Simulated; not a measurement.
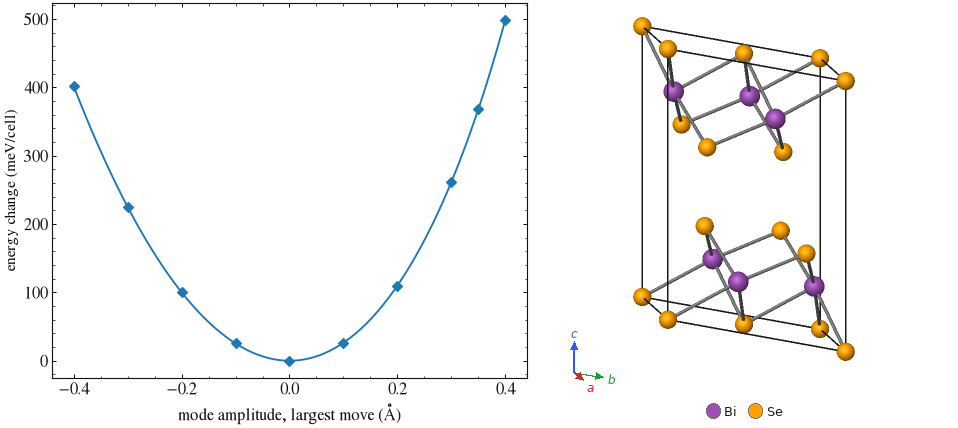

Plotted: energy change against mode amplitude for Bi₂Se₃, space group R-3m (No. 166). The cell is drawn beside the plot.

The given structure:
```
CELL_PARAMETERS angstrom
-2.09366 3.62632 0.00000
-6.28097 -3.62632 0.00000
2.09366 1.20877 10.43403
ATOMIC_POSITIONS crystal
Bi 0.50000 0.89559 0.18678
Bi 0.00000 0.39559 0.18678
Bi 0.50000 0.10441 0.81322
Bi 0.00000 0.60441 0.81322
Se 0.50000 0.50000 0.00000
Se 0.00000 0.00000 0.00000
Se 0.50000 0.72103 0.66309
Se 0.00000 0.22103 0.66309
Se 0.50000 0.27897 0.33691
Se 0.00000 0.77897 0.33691
```

Displacement pattern for amplitude 1 (x, y, z for each atom, in the order of the cell):
| atom | x | y | z |
| --- | --- | --- | --- |
| Bi1 | 0.57 | 0.57 | 0.57 |
| Bi2 | 0.58 | 0.58 | −0.57 |
| Bi3 | −0.58 | −0.58 | 0.57 |
| Bi4 | −0.57 | −0.57 | −0.57 |
| Se5 | −0.15 | −0.09 | −0.18 |
| Se6 | 0.15 | 0.09 | 0.18 |
| Se7 | −0.64 | −0.56 | −0.20 |
| Se8 | −0.24 | −0.32 | 0.20 |
| Se9 | 0.24 | 0.32 | −0.20 |
| Se10 | 0.64 | 0.56 | 0.20 |

Computed with an electronic-structure code: a normal mode of the cell frozen into a crystal at growing amplitude, by plane-wave density functional theory with PAW datasets, free energies less that of the undisturbed cell, pressure positive in compression; scalar-relativistic. Level: PBE, no spin polarisation.

```json
{"setting": "wave cutoff", "value": "420 eV"}
{"setting": "k mesh", "value": "8×4×4"}
{"setting": "occupations", "value": "Gaussian"}
{"setting": "smearing width", "value": "0.05 eV"}
{"setting": "k shift", "value": "(0, 0, 0) (mesh steps)"}
{"setting": "start", "value": "relaxed"}
```

From this curve and the settings, what does the calculation give for the force along the mode, pressure and gap on the k mesh at the same points?

The force along the mode falls from 2.03 eV/Å at mode amplitude −0.40 Å to −2.87 eV/Å at 0.40 Å, and changes sign near 0.00 Å. The pressure goes from 0.610 GPa at mode amplitude −0.40 Å to 0.889 GPa at 0.40 Å, not monotonically, with a low of 0.022 GPa at 0.00 Å. The gap on the k mesh stays open and runs from 0.556 eV at mode amplitude −0.40 Å to 0.495 eV at 0.40 Å, with its largest value, 0.706 eV, at 0.00 Å.

| mode amplitude, largest move (Å) | force along the mode (eV/Å) | pressure (GPa) | gap on the k mesh (eV) |
| --- | --- | --- | --- |
| −0.40 | 2.03 | 0.610 | 0.556 |
| −0.30 | 1.50 | 0.363 | 0.617 |
| −0.20 | 1.00 | 0.179 | 0.665 |
| −0.10 | 0.50 | 0.063 | 0.702 |
| 0.00 | 0.00 | 0.022 | 0.706 |
| 0.10 | −0.54 | 0.067 | 0.686 |
| 0.20 | −1.15 | 0.212 | 0.631 |
| 0.30 | −1.91 | 0.477 | 0.566 |
| 0.35 | −2.36 | 0.663 | 0.531 |
| 0.40 | −2.87 | 0.889 | 0.495 |

Run times: 10 of the runs behind this (PBE single point; inputs of 10 atoms) needed 30 to 53 s of wall time each (median 31 s), on 2 threads of Arm Neoverse V2 or Intel Xeon 6975P-C (Granite Rapids). Launch command: `dft run input.yaml --threads 2 --pin off --max-ram 5120MiB --backend cpu --events-out ev --progress --plain --runs-dir out`. The hosts were shared, so the times are rough. The program was a development build.
